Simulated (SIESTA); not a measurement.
**Energy of Bi along an even scaling of the cell**

System: Bi (2 atoms in the cell).
Method: Kohn-Sham DFT of a periodic cell, PBEsol, PseudoDojo 0.4 standard, converted to PSML, no spin polarisation (SIESTA 5.4.2).

The 7 runs differ only in the geometry, by an even scaling of the cell at fixed fractional positions. The structure derives from a Materials Project entry.

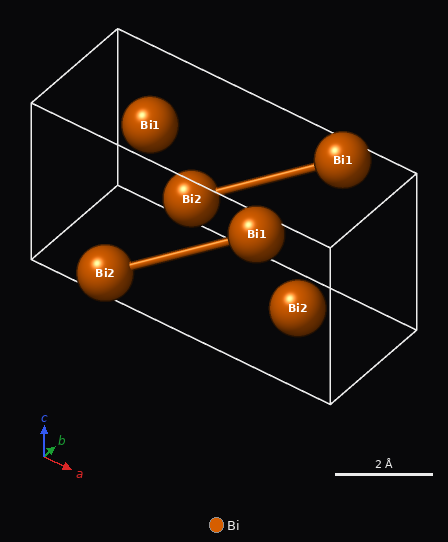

Figure 1. The structure of run 4 (ball-and-stick view of the cell 2 times as large as that of the calculation, set on its symmetry axes, seen slightly off an axis; atoms are numbered from 1 in the order of the input). An atom can appear more than once, as a periodic image.

## Input of run 4
```
SystemName                      Bi
SystemLabel                     Bi
NumberOfSpecies                 1
NumberOfAtoms                   2
%block ChemicalSpeciesLabel
  1  83 Bi
%endblock ChemicalSpeciesLabel

LatticeConstant                 1.0 Ang
%block LatticeVectors
     3.4885980000    -3.1325780000     0.0000000000
     3.4885980000     3.1325780000     0.0000000000
    -1.2602350000     0.0000000000     3.1135500000
%endblock LatticeVectors
AtomicCoordinatesFormat         Fractional
%block AtomicCoordinatesAndAtomicSpecies
     0.7530610000     0.7530610000     0.8573820000  1  Bi
     0.2469390000     0.2469390000     0.1426180000  1  Bi
%endblock AtomicCoordinatesAndAtomicSpecies

%block kgrid.MonkhorstPack
    6   0   0  0.0
    0   6   0  0.0
    0   0   9  0.0
%endblock kgrid.MonkhorstPack
XC.Functional                   GGA
XC.Authors                      PBEsol
PAO.BasisSize                   DZP
PAO.EnergyShift                 0.003 Ry
Mesh.Cutoff                     500 Ry
OccupationFunction              FD
ElectronicTemperature           0.05 eV
MaxSCFIterations                120
SCF.MustConverge                false
SCF.Mixer.Method                Pulay
SCF.Mixer.Weight                0.25
SCF.Mixer.History               8
SCF.DM.Tolerance                5.0e-05
SCF.H.Tolerance                 1.0e-03 eV
WriteForces                     true
Charge.Mulliken                 end
%block PAO.Basis
  Bi 4
  n=6 0 2
    5.772 0.000
  n=6 1 2
    8.065 0.000
  n=5 2 2
    3.889 0.000
  n=6 2 1
    8.065
%endblock PAO.Basis
```

Command:
```bash
siesta < Bi.fdf > Bi.out 2>&1
```

Lattice vectors (Å) and fractional positions of run 4:
```
   3.488598   -3.132578    0.000000
   3.488598    3.132578    0.000000
  -1.260235    0.000000    3.113550
Bi  0.753061  0.753061  0.857382
Bi  0.246939  0.246939  0.142618
```

Run 5 differs from it as follows:
```diff
-     3.4885980000    -3.1325780000     0.0000000000
-     3.4885980000     3.1325780000     0.0000000000
-    -1.2602350000     0.0000000000     3.1135500000
+     3.5117019713    -3.1533241543     0.0000000000
+     3.5117019713     3.1533241543     0.0000000000
+    -1.2685811704     0.0000000000     3.1341701374
```

## Results, with one run withheld

```csv
run,volume per atom (Å³),"free energy per atom, from the lowest run given (meV)",pressure (GPa)
1,31.984,3.51,1.46
2,32.665,0.00,0.22
3,33.345,1.62,−0.91
4,34.026,7.63,−1.89
5,34.706,?,?
6,35.387,31.12,−3.57
7,36.067,47.81,−4.26
```

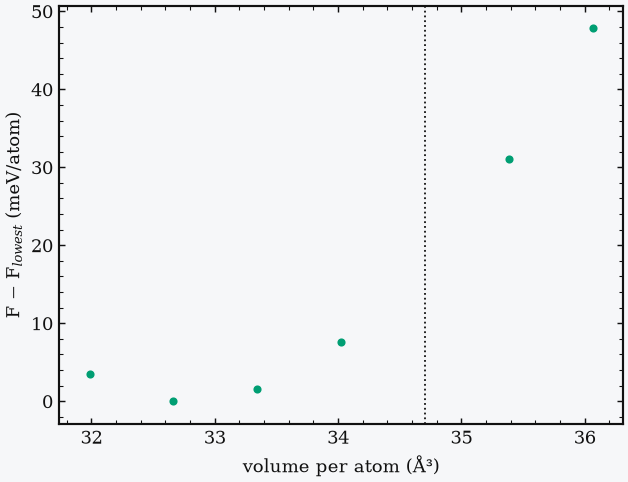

Figure 2. Free energy per atom of the runs given; the dotted line marks run 5.

Estimate the energy of run 5 from the others.

A cubic polynomial in V^(−2/3) (the Birch–Murnaghan form), fitted to the 6 runs given, misses them by at most 0.04 meV per atom. With x = V^(−2/3) − 0.09554 Å⁻², it reads F = 5.7956 − 5563.1 x + 1.3177e+06 x² + 4.365e+06 x³ (meV per atom). At run 5 it gives 17.61 meV per atom, and the run itself gives 17.57. The slope of the fit gives a pressure −dF/dV of −2.78 GPa there, and the run prints −2.77 GPa. The fit has its minimum at 32.782 Å³ per atom, where V d²F/dV² gives 55.7 GPa. Cell shape and fractional positions are held, so this is the stiffness under even scaling; the relaxed bulk modulus wasn't computed.

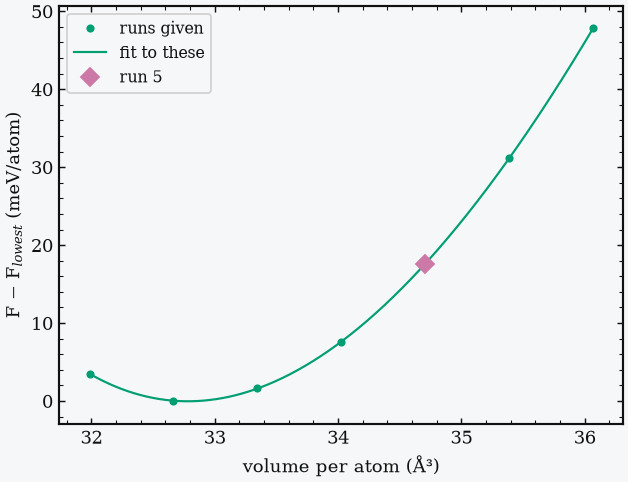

Figure 3. The fit and the withheld run.

## Some lines of the output (run 5)
```
[...]
outcell: Cell volume (Ang**3)        :     69.4127
stepf: Fermi-Dirac step function
siesta: Etot    =     -4457.939393
siesta: FreeEng =     -4457.947899
        iscf     Eharris(eV)        E_KS(eV)     FreeEng(eV)     dDmax    Ef(eV) dHmax(eV)
siesta: E_KS(eV) =            -4458.0079
siesta: E_KS - E_eggbox =     -4458.0079
siesta: Etot    =     -4458.007921
siesta: FreeEng =     -4458.016261
siesta:         Fermi =      -4.111208
siesta: Cell volume =         69.412683 Ang**3
    Orbital volume contribution        =           2.388042 eV
```

Notes: Points of doubt noted for this run: mulliken charges mean little with such far-reaching orbitals. Spin–orbit coupling is left out, which matters for Bi. With a small basis of atomic orbitals these values can differ much from converged plane-wave results.

Time and hardware: 7 timed runs behind this (PBEsol single point; inputs of 2 atoms) took 19 to 24 s of wall time each (median 20 s), on one thread of Intel Xeon 6975P-C (Granite Rapids). The hosts were shared with other jobs.
